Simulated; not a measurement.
Field-gradient calculation of HgBr

- system: HgBr (4 atoms in the cell)
- method: DFT, PBEsol, all-electron PAW with datasets made for the crystal, scalar-relativistic, no spin polarisation

The structure derives from an entry of the Crystallography Open Database. Its volume is 0.98 times that of the source entry. It belongs to a series of runs on one base structure; here: volume scaled by 0.98, crystal datasets. Figures and captions count atoms from 1; the log counts them from 0 in places.

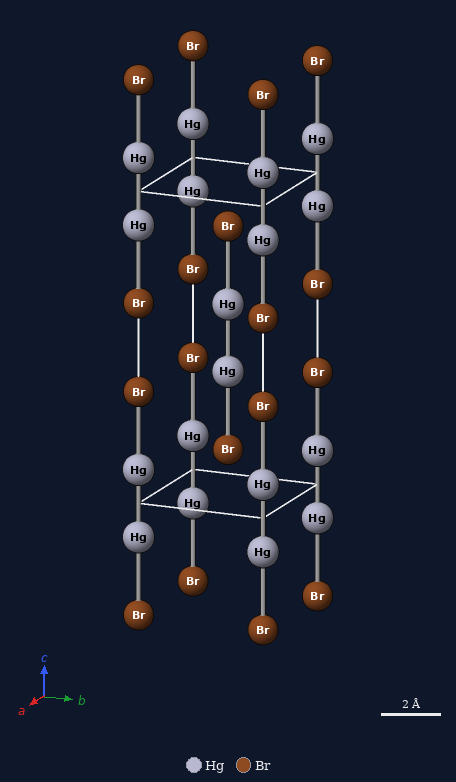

**Figure 1.** The input geometry (ball-and-stick view of the cell 2 times as large as that of the calculation, set on its symmetry axes, seen slightly off an axis). An atom can appear more than once, as a periodic image. Near neighbours in the periodic cell (some may lie outside the picture): Hg has 1 Br at 2.76 Å and 1 Hg at 2.39 Å; Br has 1 Hg at 2.76 Å.

## Input file
```yaml
crystal:
  lattice:
    - [-2.3143619449, 2.3143619449, 5.5226834394]
    - [2.3143619449, -2.3143619449, 5.5226834394]
    - [2.3143619449, 2.3143619449, -5.5226834394]
  atoms:
    - { symbol: Hg, position: [0.108, 0.108, 0.0] }
    - { symbol: Hg, position: [0.892, 0.892, 0.0] }
    - { symbol: Br, position: [0.358, 0.358, 0.0] }
    - { symbol: Br, position: [0.642, 0.642, 0.0] }
kpoints:
  mp_grid: { grid: [7, 7, 7] }
scf:
  occupations: { method: fermi_dirac, width: 0.02 }
hamiltonian:
  xc: pbesol
  pseudopotentials: { kind: all_electron, datasets: crystal }
output:
  forces: true
  stress: true
  eigenvalues: true
  efg: { contact_densities: true }
```

Command:
```bash
dft run input.yaml --threads 1 --pin off --max-ram 4096MiB --backend cpu --events-out ev --progress --plain --runs-dir out
```

## The program's output
```
hamiltonian.pseudopotentials.datasets: crystal makes datasets for this crystal and solves the spheres of its atoms anew in each pass: cutoff 340.0 eV, the density's 1360.0 eV; recipe 7c0521a649de.33, for an error of 0.50 meV an atom under PBE, 2.0 meV for the cell; an energy difference from a run of another recipe may be off by several times the error for the cell, under r2SCAN by more, where some 0.1 meV an atom stays at smaller errors; Br in spheres of 1.376 Å, 7 of its electrons in bands; Hg in spheres of 1.191 Å, 12 of its electrons in bands, 8 on its site; only band paths and densities of states list, in semicore columns, the levels of the semicore shells that are solved separately: 5s of Hg, 5p of Hg
Hg: output.efg is read without spin–orbit coupling, which moves field gradients at and beside such atoms by some per cent and up to a factor of two; PAW files take it under magnetization.noncollinear and magnetization.spin_orbit
Engine: dft, aarch64-unknown-linux-gnu
Pseudopotentials: kind: all_electron
Pseudopotential: Hg, paw, valence charge 20, recommended cutoff 340 eV (normal), crystal/all_electron/pbesol/scalar/gaussian/Hg, Koelling and Harmon's equation, gaussian nucleus
Pseudopotential: Br, paw, valence charge 7, recommended cutoff 340 eV (normal), crystal/all_electron/pbesol/scalar/gaussian/Br, Koelling and Harmon's equation, gaussian nucleus
Functional definition: PBEsol
  exchange = pbesol_x
  correlation = pbesol_c
Crystal: 4 atoms, lattice volume = 118.324 Å³
Basis set: ecut = 340 eV, 1661 PW (Γ), exchange–correlation on 80×80×80 points (8 copies of the dense FFT grid, shifted against one another)
Bands: 23, of which v1, the nominal top of the filled ones, is band 19 counted from 1 (18 counted from 0)
Symmetry: 16 space group operations
Space group: I4/mmm (ITA 139), of the structure as read, at distance tolerance 4.9e-5 Å
k-points: 40 of 343
Non-local potential: Hg, projectors of the file, l = 0: 1, l = 1: 1, l = 2: 2
Non-local potential: Br, projectors of the file, l = 0: 2, l = 1: 1
PAW form: soft (Blöchl's): semilocal exchange-correlation on the pseudo side does not see the compensation charge
PAW one-centre angular grid: Hg, 590 points (default); XC on its mesh's 1765 points in the sphere
PAW one-centre angular grid: Br, 110 points (default); XC on its mesh's 1905 points in the sphere
Initial density: superposition of atomic densities (neutral atoms: chi_scale 0, normalization atom)
Initial wavefunctions: pseudopotential atomic-orbital guess
Functional: x = pbesol(κ = 0.804, μ = 0.12345679012345678), c = pbesol(β = 0.046)
iter 1 solved again at ethr=5.87e-3 eV; its pass at ethr=1.00e-1 eV (dr2=2.23e0 eV) is discarded
SCF iter   1: F=—  HF=-1209127.673917 eV  |F-HF|=—  |Δ(HF+E_count)|=         —  Δρ=2.91e-2  dr2=2.24e0  ethr=5.87e-3  ⟨swp⟩=4.0  Hψ=4800  notcnv=0
preconditioner: auto → Resta (q_TF=auto, 2.258 Å⁻¹)  ε∞=6.0  [insulator: Δε(μ)=1.805 eV  Ē_g=9.401 eV  σ=0.020 eV  W_gap=1.00  n_scr=30 (ndim 8)  ℏωp=21.0 eV  f_vac=0.014  D(μ)=0.00/eV (n_scr^D=0)  ε∞_Penn≈6.0]
SCF iter   2: F=—  HF=-1209127.044428 eV  |F-HF|=—  |Δ(HF+E_count)|=   6.29e-1  Δρ=1.39e-2  dr2=4.17e-1  ethr=5.87e-3  ⟨swp⟩=3.0  Hψ=1944  notcnv=0
iter 3 solved again at ethr=7.50e-5 eV; its pass at ethr=1.10e-3 eV (dr2=2.85e-2 eV) is discarded
SCF iter   3: F=—  HF=-1209126.924781 eV  |F-HF|=—  |Δ(HF+E_count)|=   1.20e-1  Δρ=5.18e-3  dr2=2.83e-2  ethr=7.50e-5  ⟨swp⟩=2.1  Hψ=4326  notcnv=0
SCF iter   4: F=—  HF=-1209126.921085 eV  |F-HF|=—  |Δ(HF+E_count)|=   3.70e-3  Δρ=1.16e-3  dr2=2.12e-3  ethr=7.45e-5  ⟨swp⟩=2.8  Hψ=1883  notcnv=0
SCF iter   5: F=—  HF=-1209126.924377 eV  |F-HF|=—  |Δ(HF+E_count)|=   3.29e-3  Δρ=3.25e-4  dr2=1.95e-4  ethr=5.57e-6  ⟨swp⟩=2.8  Hψ=2082  notcnv=0  defer=5
SCF iter   6: F=—  HF=-1209126.924419 eV  |F-HF|=—  |Δ(HF+E_count)|=   4.20e-5  Δρ=1.27e-4  dr2=2.70e-5  ethr=5.13e-7  ⟨swp⟩=3.0  Hψ=1951  notcnv=0
SCF iter   7: F=—  HF=-1209126.924437 eV  |F-HF|=—  |Δ(HF+E_count)|=   1.77e-5  Δρ=3.78e-5  dr2=2.83e-6  ethr=7.11e-8  ⟨swp⟩=3.0  Hψ=1895  notcnv=0
SCF iter   8: F=—  HF=-1209126.924439 eV  |F-HF|=—  |Δ(HF+E_count)|=   2.37e-6  Δρ=1.53e-5  dr2=3.34e-7  ethr=7.45e-9  ⟨swp⟩=3.0  Hψ=2216  notcnv=0
SCF iter   9: F=-1209126.924439 eV  HF=-1209126.924439 eV  |F-HF|=6.57e-8  |Δ(HF+E_count)|=   2.64e-7  Δρ=6.25e-6  dr2=6.25e-8  ethr=8.79e-10  ⟨swp⟩=3.0  Hψ=1882  notcnv=0
SCF 1 converged in 9 iterations: F = -1209126.924437 eV  dr2 = 6.25e-8
  Residual-converged pass: ⟨swp⟩=3.1  Hψ=2221  notcnv=0  max |occ|·‖R‖ = 6.4e-6 eV (tolerance 6.7e-6 eV)  dr2=6.32e-8  dr2_onsite=1.47e-8  max |Δocc| = 5.1e-20
  greatest PAW one-centre occupation: 0.913 electrons in one spin orbital (limit 2), on the Br atom at site 3 (counted from 0), in its partial waves of l = 0
```

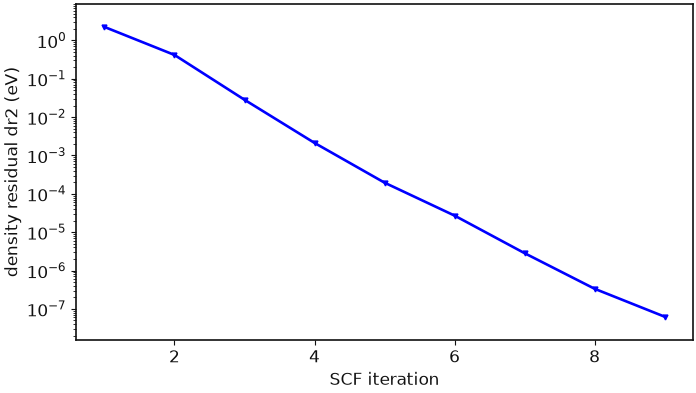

**Figure 2.** Convergence of the self-consistent field: density residual dr2 against the SCF iteration. The residual falls at every step.

```
SCF converged after 9 iterations
Free energy (F): -1209126.924437 eV
Harris-Foulkes:  -1209126.924437 eV  (|F-HF|=6.57e-8)
Internal energy: -1209126.924437 eV  (E = F + TS)
E sigma→0 (E₀):  -1209126.924437 eV
Past the cutoff: the bands carry plane waves up to 1.75 times it, of which those up to 1.5 times it add -0.000286 eV an atom, each by itself; the spheres take 0.000518 eV an atom off the energy for waves past 1.75 times it
By the cutoff:   a pressure is off by up to 0.008 GPa (1.2 times the spheres' own share and the shells' term, over an atom's volume, and 0.004 GPa: a bound that held against runs at twice the plane waves)
Past the cutoffs: a stress includes 0.0014 GPa for waves and charges beyond them, in addition to the slope of what the spheres take
In the spheres:  the bands' charges fall short by 6.4e-7 e at most (sound up to 1e-3), those of shells solved beside the bands by 8.8e-7 e (sound up to 5e-4)
Fermi energy:    9.182802 eV
--- Per-component energies (eV) ---
  E_band       = 126.986071
  E_kinetic    = 779.180904
  E_local      = -6893.946960  (includes V_loc(G=0)·N_el)
  E_nonlocal   = 253.292274
  E_hartree    = 3475.952586
  E_xc         = -408.371027
  E_vxc        = -488.796750  (∫ρ·V_xc dr)
  E_paw        = -1216739.353838  (= ΣΔE_a)
  E_vpaw       = -16095.226847  (= ΣTr[D̂ρ^β])
  E_ewald      = -5214.267493
  E_smearing   = -0.000000  (= −TS)
  E_closure    = 15620.589117  (closes the sum)
  Σ components = -1209126.924437   (vs F -1209126.924437, Δ=0.00e0)
  The terms above E_closure are by the made datasets' own strengths, without shells solved beside the bands.
--- Forces (eV/Å), atoms counted from 1 ---
  atom   1  Hg     0.00000000    -0.00000000     3.66543533
  atom   2  Hg     0.00000000     0.00000000    -3.66543533
  atom   3  Br     0.00000000    -0.00000000    -1.08864228
  atom   4  Br     0.00000000    -0.00000000     1.08864228
  max |Σ_I F_I| component: 2.22e-16 eV/Å
--- Stress (GPa, compression-positive) ---
       -0.915888       0.000000       0.000000
        0.000000      -0.915888       0.000000
       -0.000000      -0.000000       4.865092
  P = ⅓ Tr σ = 1.0111 GPa (10.111 kbar)
  It holds what live shells' own plane waves past their cutoff add
--- PAW observables at the nuclei: V_zz in 10²¹ V/m², potentials from the cell's mean, atoms counted from 1 ---
  atom   1  Hg V_zz =   -35.685997   η = 0.0000   by run symmetry: allowed
            electrostatic potential = -16784.533291 V   contact ρ = 14102766.438896 e/Å³
  atom   2  Hg V_zz =   -35.685997   η = 0.0000   by run symmetry: allowed
            electrostatic potential = -16784.533291 V   contact ρ = 14102766.438896 e/Å³
  atom   3  Br V_zz =   +23.938141   η = 0.0000   by run symmetry: allowed
            electrostatic potential = -4907.415688 V   contact ρ = 292792.766758 e/Å³
  atom   4  Br V_zz =   +23.938141   η = 0.0000   by run symmetry: allowed
            electrostatic potential = -4907.415688 V   contact ρ = 292792.766758 e/Å³
--- Band table (eV; the first three rows and the last of 40) ---
  k-point 0: bands = ["-5.6545", "-4.9551", "0.7951", "2.0908", "2.0908", "2.9656", "2.9996", "3.2718", "3.3536", "3.6205", "3.6205", "4.0411", "5.1117", "5.1726", "6.2821", "6.9374", "6.9374", "6.9917", "6.9917", "11.2240"]
  k-point 1: bands = ["-5.6074", "-4.9647", "0.7971", "2.0594", "2.0848", "2.9412", "2.9861", "3.2822", "3.2854", "3.6081", "3.6785", "3.9812", "4.6908", "5.3081", "5.9121", "6.8204", "6.9033", "7.6463", "7.7437", "11.4070"]
  k-point 2: bands = ["-5.5090", "-4.9954", "0.8004", "2.0060", "2.0721", "2.9051", "3.0423", "3.2671", "3.3218", "3.5700", "3.7681", "3.9094", "4.4357", "5.6428", "5.7973", "6.5559", "6.6667", "7.5853", "8.0719", "11.6433"]
  k-point 39: bands = ["-5.3752", "-5.2299", "0.7891", "2.0183", "2.0327", "2.9341", "2.9957", "3.2893", "3.3197", "3.6450", "3.8073", "3.8149", "4.2301", "5.9714", "6.2905", "6.3852", "7.2711", "7.5653", "7.7536", "10.9992"]
```

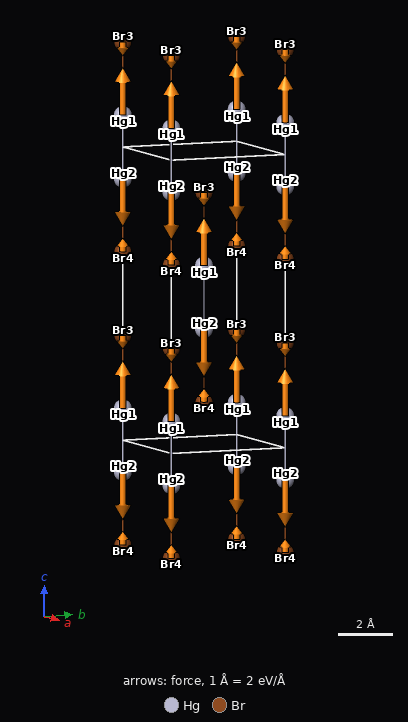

**Figure 3.** Forces on the atoms as orange arrows (ball-and-stick view of the cell 2 times as large as that of the calculation, set on its symmetry axes, seen slightly off an axis; atoms are numbered from 1 in the order of the input). The largest act on Hg1, Hg2 (3.67 eV/Å). The geometry is not a stationary point of this energy.

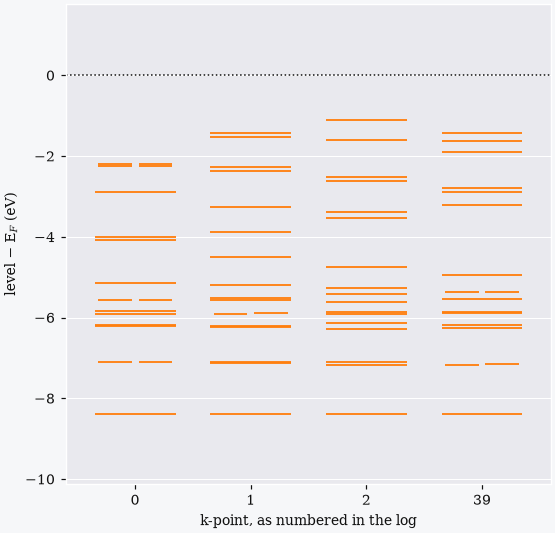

**Figure 4.** Kohn–Sham levels near the Fermi level (dotted) at the few k-points that the log prints; levels within 0.02 eV of each other stand side by side. Among these points the highest filled and lowest empty levels are 2.93 eV apart; the gap on the full mesh, 1.40 eV, has an edge at a point that isn't printed.

## Summary

- outcome: converged
- space group (tolerance 0.01 Å): I4/mmm (139)
- electrons in bands (core shells apart): 38
- free energy: −1209126.9244 eV
- Fermi energy: 9.183 eV
- gap on the k-point mesh: 1.40 eV
- pressure: 1.01 GPa
- field gradient V_zz (10²¹ V/m²): Hg −35.69, Hg −35.69, Br 23.94, Br 23.94
- largest force (length of the vector): 3.665 eV/Å
- hardware: 1 thread of Arm Neoverse V1, 24 GiB of memory available, shared host
- wall time: 24 s
- peak memory: 0.72 GiB

## Notes

Warnings of the run: the field gradients leave out spin–orbit coupling. Spin–orbit coupling is left out, which matters for Hg.
